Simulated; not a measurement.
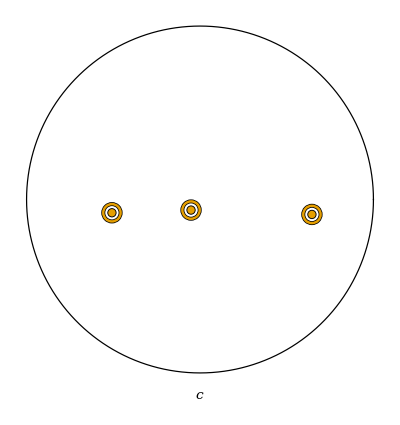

Stereographic projection: filled dots lie in the upper hemisphere, open rings in the lower. The b axis points at the viewer. The poles are all faces of one general form. Computed from the symmetry operations of a computed or model structure of composition AlGaAs2.

### Name the crystal class.

3m (C3v), order 6, trigonal system: one threefold axis, three mirror planes.

### Which physical properties does it allow?

It is not centrosymmetric; polar, so pyroelectricity and piezoelectricity are allowed; it is not chiral.

Cost: the PBE single point behind this (16 atoms in its input) took 2.6 s of wall time on 4 threads of Intel Xeon 6975P-C (Granite Rapids). The host was shared, so the time is rough. The program was a development build.
